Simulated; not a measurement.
# CrAgSe2 (R3m): single point with PBE

Aim: the single point of CrAgSe2 with PBE.

All numbers are computed with an electronic-structure code; they aren't measurements. Logs are shortened: lines on timing, memory, paths and dates and some standing lists are left out, and cuts for length are marked.

### 1 The crystal as given

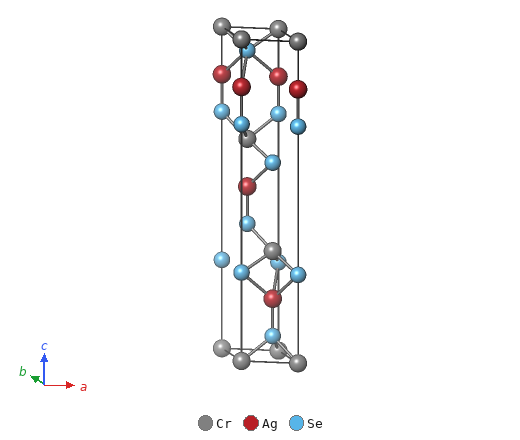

The structure, seen slightly off an axis (chromium grey, silver red, selenium blue).

### 2 Single point, PBE, collinear spin, ferromagnetic start

Input file input.yaml:

```yaml
crystal:
  lattice:
    - [1.84099912, 1.06290134, 7.07667124]
    - [-1.84099912, 1.06290134, 7.07667124]
    - [0.0, -2.12580268, 7.07667124]
  atoms:
    - { symbol: Cr, position: [0.0, 0.0, 0.0], spin: 4.5 }
    - { symbol: Ag, position: [0.148, 0.148, 0.148] }
    - { symbol: Se, position: [0.264, 0.264, 0.264] }
    - { symbol: Se, position: [0.725, 0.725, 0.725] }
hamiltonian:
  xc: pbe
  pseudopotentials: { kind: paw }
magnetization:
  spin_polarized: true
kpoints:
  mp_grid: { grid: [8, 8, 8] }
scf:
  occupations: { method: fermi_dirac, width: 0.05 }
output:
  forces: true
  stress: true
  eigenvalues: true
```

Potentials or basis: built-in PAW.

The run is started by

```console
> dft run input.yaml --threads 2 --pin off --max-ram 5120MiB --backend cpu --events-out ev --progress --plain --runs-dir out
```

The log of the run:

```text
Warning: RAYON_NUM_THREADS=2 ignored (pool sized by the plan → 2); use --threads N
basis.fft_grid_basis auto: the FFT boxes are laid along the combinations [[1, 0, -1], [0, 1, -1], [0, 0, 1]] of the cell's own vectors, 3.682, 3.682 and 7.389 Å long. The dense box has 25×25×50 points. Along the cell's own vectors, as sized, it would have 50×50×50, 4.00 times as many. Of the 6 symmetry operations that the crystal satisfies within crystal.symmetry.tolerance (time reversal apart; of a slab, those that keep its plane) the dense box along the cell's own vectors carries 6, and the one as laid loses 4 of those. basis.fft_grid_basis: typed keeps the cell's own vectors: state it where this run's energies or levels are differenced outside the engine with another run's, or held beside a run that keeps those vectors.
Engine: dft, aarch64-unknown-linux-gnu
Pseudopotentials: kind: paw
Pseudopotential: Cr, paw, valence charge 14, recommended cutoff 420 eV (normal), Cr.paw
Pseudopotential: Ag, paw, valence charge 19, recommended cutoff 420 eV (normal), Ag.paw
Pseudopotential: Se, paw, valence charge 16, recommended cutoff 420 eV (normal), Se.paw
Functional definition: PBE
  parameter kappa = 0.804
  parameter beta = 0.06672455060314922
  exchange = pbe_x(kappa = kappa, mu = beta*pi^2/3)
  correlation = pbe_c(beta = beta)
Crystal: 4 atoms, lattice volume = 83.086 Å³
Basis set: ecut = 420 eV, 1637 PW (Γ), FFT grids on a1−a3, a2−a3, a3, exchange–correlation on 50×50×100 points (8 copies of the dense FFT grid, shifted against one another)
Bands: 42, of which v1, the nominal top of the filled ones, is band 33 counted from 1 (32 counted from 0)
Symmetry: 6 space group operations
Space group: R3m (ITA 160), of the structure as read, at distance tolerance 4.4e-5 Å
Magnetic group: BNS 160.65 (UNI 1295), of the structure as read, at distance tolerance 4.4e-5 Å
k-points: 65 of 512 (time reversal used)
Non-local potential: Cr, projectors of the file, l = 0: 3, l = 1: 2, l = 2: 3, l = 3: 1
Non-local potential: Ag, projectors of the file, l = 0: 3, l = 1: 2, l = 2: 2, l = 3: 1
Non-local potential: Se, projectors of the file, l = 0: 2, l = 1: 2, l = 2: 3, l = 3: 1
PAW form: soft (Blöchl's): semilocal exchange-correlation on the pseudo side does not see the compensation charge
PAW one-centre angular grid: Cr, 590 points (default); XC on 64 Gauss nodes
PAW one-centre angular grid: Ag, 590 points (default); XC on 64 Gauss nodes
PAW one-centre angular grid: Se, 590 points (default); XC on 64 Gauss nodes
Initial density: superposition of atomic densities (chi_scale 0.1, normalization cell, long waves kept (reshape's long-wave potential 0.12 eV rms))
Starting moments: Σ|m| = 4.5 μB on 1 of 4 sites
Initial wavefunctions: pseudopotential atomic-orbital guess
Functional: x = pbe(κ = 0.804, μ = 0.2195149727645171), c = pbe(β = 0.06672455060314922)
SCF iter   1: F=—  HF=-21908.812031 eV  |F-HF|=—  |Δ(HF+E_count)|=         —  Δρ=4.68e-2 (↑2.38e-2 ↓4.68e-2)  dr2=6.23e0  dr2_m=5.29e-1  M=3.024 μB ∫|m|=3.530 μB  β_m=0.30  ethr=3.10e-3  ⟨swp⟩=5.5  Hψ=18628  notcnv=0  defer=7
Mixer restart at iter 1: flushing history
preconditioner: auto → Resta (q_TF=auto, 2.619 Å⁻¹)  ε∞=6.9  [insulator: Δε(μ)=0.114 eV  Ē_g=9.065 eV  σ=0.050 eV  W_gap=0.51  n_scr=28 (ndim 8)  ℏωp=21.9 eV  f_vac=0.043  D(μ)=0.25/eV (n_scr^D=0)  ε∞_Penn≈6.9]
spin=Collinear: Resta preconditioning applied to the charge; magnetization (m = ρ↑ − ρ↓) channel mixes plain (no charge-response kernel on spin).
SCF iter   2: F=—  HF=-21908.099333 eV  |F-HF|=—  |Δ(HF+E_count)|=   7.13e-1  Δρ=2.76e-2 (↑2.55e-2 ↓2.76e-2)  dr2=1.68e0  dr2_m=4.10e-1  M=3.005 μB ∫|m|=3.439 μB  β_m=0.47  ethr=3.10e-3  ⟨swp⟩=2.1  Hψ=7592  notcnv=0  defer=366
preconditioner: auto → Kerker (q_TF=auto, 2.619 Å⁻¹)  [metal: Δε(μ)=0.105 eV  Ē_g=9.269 eV  σ=0.050 eV  W_gap=0.48  n_scr=28 (ndim 8)  ℏωp=21.9 eV  f_vac=0.042  D(μ)=0.12/eV (n_scr^D=0)]
spin=Collinear: Kerker preconditioning applied to the charge; magnetization (m = ρ↑ − ρ↓) channel mixes plain (no charge-response kernel on spin).
SCF iter   3: F=—  HF=-21907.731772 eV  |F-HF|=—  |Δ(HF+E_count)|=   3.68e-1  Δρ=1.07e-2 (↑1.07e-2 ↓8.76e-3)  dr2=2.57e-1  dr2_m=4.50e-2  M=3.001 μB ∫|m|=3.406 μB  β_m=0.55  ethr=2.58e-3  ⟨swp⟩=2.0  Hψ=6581  notcnv=0  defer=369
SCF iter   4: F=—  HF=-21907.715689 eV  |F-HF|=—  |Δ(HF+E_count)|=         —  Δρ=3.27e-3 (↑3.27e-3 ↓2.76e-3)  dr2=3.77e-2  dr2_m=4.45e-4  M=3.000 μB ∫|m|=3.369 μB  β_m=0.55  ethr=3.96e-4  ⟨swp⟩=2.3  Hψ=7588  notcnv=0  defer=387
Mixer restart at iter 4: flushing history
SCF iter   5: F=—  HF=-21907.717978 eV  |F-HF|=—  |Δ(HF+E_count)|=   2.29e-3  Δρ=1.74e-3 (↑1.74e-3 ↓1.72e-3)  dr2=1.42e-2  dr2_m=2.66e-4  M=3.000 μB ∫|m|=3.368 μB  β_m=0.78  ethr=5.81e-5  ⟨swp⟩=2.0  Hψ=6479  notcnv=0  defer=384
SCF iter   6: F=—  HF=-21907.716252 eV  |F-HF|=—  |Δ(HF+E_count)|=   1.73e-3  Δρ=4.89e-4 (↑4.89e-4 ↓4.68e-4)  dr2=2.55e-3  dr2_m=9.34e-6  M=3.000 μB ∫|m|=3.362 μB  β_m=0.81  ethr=2.18e-5  ⟨swp⟩=2.0  Hψ=7289  notcnv=0  defer=387
SCF iter   7: F=—  HF=-21907.716520 eV  |F-HF|=—  |Δ(HF+E_count)|=   2.68e-4  Δρ=7.86e-4 (↑7.86e-4 ↓4.25e-4)  dr2=2.78e-3  dr2_m=3.29e-5  M=3.000 μB ∫|m|=3.366 μB  β_m=0.89  ethr=3.93e-6  ⟨swp⟩=2.0  Hψ=7070  notcnv=0  defer=387
SCF iter   8: F=—  HF=-21907.716549 eV  |F-HF|=—  |Δ(HF+E_count)|=   2.95e-5  Δρ=1.64e-4 (↑1.64e-4 ↓1.63e-4)  dr2=4.55e-4  dr2_m=1.75e-7  M=3.000 μB ∫|m|=3.363 μB  β_m=0.95  ethr=3.93e-6  ⟨swp⟩=1.6  Hψ=5785  notcnv=0  defer=387
SCF iter   9: F=—  HF=-21907.716558 eV  |F-HF|=—  |Δ(HF+E_count)|=   9.27e-6  Δρ=8.67e-5 (↑8.32e-5 ↓8.67e-5)  dr2=1.01e-4  dr2_m=1.47e-7  M=3.000 μB ∫|m|=3.363 μB  β_m=0.85  ethr=7.01e-7  ⟨swp⟩=1.9  Hψ=6296  notcnv=0  defer=387
SCF iter  10: F=—  HF=-21907.716548 eV  |F-HF|=—  |Δ(HF+E_count)|=   9.94e-6  Δρ=3.40e-5 (↑3.15e-5 ↓3.40e-5)  dr2=1.33e-5  dr2_m=8.55e-8  M=3.000 μB ∫|m|=3.363 μB  β_m=0.81  ethr=1.55e-7  ⟨swp⟩=2.0  Hψ=8313  notcnv=0  defer=387
SCF iter  11: F=—  HF=-21907.716512 eV  |F-HF|=—  |Δ(HF+E_count)|=   3.62e-5  Δρ=1.13e-5 (↑1.13e-5 ↓1.07e-5)  dr2=7.71e-7  dr2_m=2.36e-9  M=3.000 μB ∫|m|=3.363 μB  β_m=0.90  ethr=2.05e-8  ⟨swp⟩=2.0  Hψ=8375  notcnv=0  defer=387
SCF iter  12: F=—  HF=-21907.716513 eV  |F-HF|=—  |Δ(HF+E_count)|=   4.28e-7  Δρ=4.84e-6 (↑4.84e-6 ↓4.67e-6)  dr2=1.36e-7  dr2_m=7.14e-10  M=3.000 μB ∫|m|=3.363 μB  β_m=0.95  ethr=1.19e-9  ⟨swp⟩=2.0  Hψ=6800  notcnv=0  defer=387
SCF iter  13: F=-21907.716513 eV  HF=-21907.716513 eV  |F-HF|=2.37e-8  |Δ(HF+E_count)|=   5.58e-8  Δρ=2.70e-6 (↑2.70e-6 ↓2.47e-6)  dr2=2.73e-8  dr2_m=1.32e-10  M=3.000 μB ∫|m|=3.363 μB  ethr=1.54e-10  ⟨swp⟩=8.1  Hψ=24573  notcnv=0
SCF 1 converged in 13 iterations: F = -21907.716513 eV  dr2 = 2.73e-8
SCF converged after 13 iterations
Magnetization: 3.0002 μB (34.0001 up, 30.9999 down)
Absolute magnetization: 3.3582 μB (∫|ρ↑−ρ↓|, with the PAW one-centre terms)
Spin contamination: 0.0823 ħ² per cell (⟨S²⟩ above its minimum at these occupations)
Per-site moments (μB) at R_I (Å): [(2.737928549344239, 1.0148434660390377), (0.005728019926104828, 1.0158561565020003), (-0.06939304335582898, 1.0158561565020003), (-0.03610578468734866, 1.0148434660390377)]
Free energy (F): -21907.716513 eV
Harris-Foulkes:  -21907.716513 eV  (|F-HF|=2.37e-8)
Internal energy: -21907.715955 eV  (E = F + TS)
E sigma→0 (E₀):  -21907.716234 eV
Entropy (-TS):   -0.000558 eV (-0.140 meV/atom)
Fermi energy:    11.178934 eV
--- Per-component energies (eV) ---
  E_band       = -1285.724386
  E_kinetic    = 1108.136069
  E_local      = -9254.713171  (includes V_loc(G=0)·N_el)
  E_nonlocal   = -1026.923324
  E_hartree    = 4357.378373
  E_xc         = -531.695470
  E_vxc        = -607.681146  (∫ρ·V_xc dr)
  E_paw        = -8924.277789  (= ΣΔE_a)
  E_vpaw       = -219.306538  (= ΣTr[D̂ρ^β])
  E_aug_tail   = -0.000482  (compensation charges beyond the density's cutoff)
  E_ewald      = -7635.620161
  E_smearing   = -0.000558  (= −TS)
  E_closure    = 0.000000  (closes the sum)
  Σ components = -21907.716513   (vs F -21907.716513, Δ=0.00e0)
--- Forces (eV/Å), atoms counted from 1 ---
  atom   1  Cr     0.00000000     0.00000000    -1.63005290
  atom   2  Ag    -0.00000000    -0.00000000    -0.45484121
  atom   3  Se     0.00000000    -0.00000000     1.07132152
  atom   4  Se    -0.00000000    -0.00000000     1.01362849
  max |Σ_I F_I| component: 5.59e-5 eV/Å
--- Stress (GPa, compression-positive) ---
        2.516082       0.000000       0.000000
        0.000000       2.516082       0.000000
        0.000000       0.000000       2.561493
  P = ⅓ Tr σ = 2.5312 GPa (25.312 kbar)
--- Band table (eV; the first three rows and the last of 130) ---
  k-point 0 ↑: bands = ["-80.5276", "-61.8168", "-44.0996", "-43.9990", "-43.9990", "-36.8760", "-36.8760", "-36.8725", "-36.8630", "-36.8630", "-36.4301", "-36.4143", "-36.4143", "-36.3700", "-36.3700", "-33.1820", "-33.1746", "-33.1746", "-3.3940", "-1.8815", "4.7434", "6.2974", "6.7238", "6.7238", "7.0417", "7.0417", "7.6279", "7.6279", "9.2283", "9.4798", "9.4798", "10.2555", "11.0087", "11.0087", "12.3682", "13.1207", "13.1207", "15.9606", "18.1250", "18.4763", "18.4763", "20.0166"]
  k-point 1 ↑: bands = ["-80.5276", "-61.8166", "-44.0995", "-43.9998", "-43.9992", "-36.8760", "-36.8760", "-36.8724", "-36.8629", "-36.8628", "-36.4300", "-36.4143", "-36.4143", "-36.3700", "-36.3698", "-33.1815", "-33.1772", "-33.1751", "-3.2545", "-1.8300", "4.9140", "6.3395", "6.6054", "6.7079", "6.9593", "7.0707", "7.3260", "7.7131", "9.1479", "9.3095", "9.3534", "10.2716", "10.5475", "11.0068", "12.2173", "12.9632", "13.2835", "16.7017", "17.9843", "18.5566", "19.0208", "19.1369"]
  k-point 2 ↑: bands = ["-80.5275", "-61.8163", "-44.0993", "-44.0015", "-43.9997", "-36.8761", "-36.8758", "-36.8721", "-36.8629", "-36.8623", "-36.4298", "-36.4144", "-36.4144", "-36.3699", "-36.3695", "-33.1840", "-33.1797", "-33.1766", "-2.8818", "-1.7044", "5.3081", "6.0820", "6.3005", "6.6352", "6.8468", "7.1481", "7.2018", "7.8757", "8.2140", "9.0683", "9.3475", "10.0312", "10.5181", "10.7672", "11.6151", "12.7745", "14.1760", "16.4125", "17.1795", "18.5809", "19.1655", "19.9602"]
  k-point 64 ↓: bands = ["-80.5248", "-58.8536", "-44.0908", "-43.9990", "-43.9990", "-36.8815", "-36.8815", "-36.8768", "-36.8735", "-36.8735", "-36.4419", "-36.4264", "-36.4264", "-36.3852", "-36.3852", "-30.3112", "-30.2343", "-30.2343", "-3.2669", "-2.0996", "5.4954", "6.7130", "6.7130", "7.0482", "7.0482", "7.0555", "7.3563", "8.5771", "8.5771", "10.6673", "10.6673", "12.1757", "12.1757", "12.9820", "14.4567", "14.4567", "14.6408", "15.6528", "16.8301", "19.2317", "19.2317", "21.1367"]
```

It took 23 s on 2 threads of Arm Neoverse V2, shared host; peak memory 0.59 GiB.

What came out:

```yaml
Free_energy: -21907.7165 eV
Pressure: 2.5 GPa
Largest_force: 1.630 eV/Å
Band_gap_on_the_k_mesh: 0.32 eV, indirect (least direct gap 0.61 eV)
Net_moment: 3.00 μB per cell
Absolute_moment: 3.36 μB per cell
Site_moments: Cr +2.74; Ag +0.01; Se -0.07, -0.04 μB
```

Forces in eV/Å, atoms in the order of the input:
```
Cr   0.000  0.000 -1.630
Ag   0.000  0.000 -0.455
Se   0.000  0.000  1.071
Se   0.000  0.000  1.014
```

Caveat: only a ferromagnetic start was run, and an antiferromagnetic order may lie lower in energy.
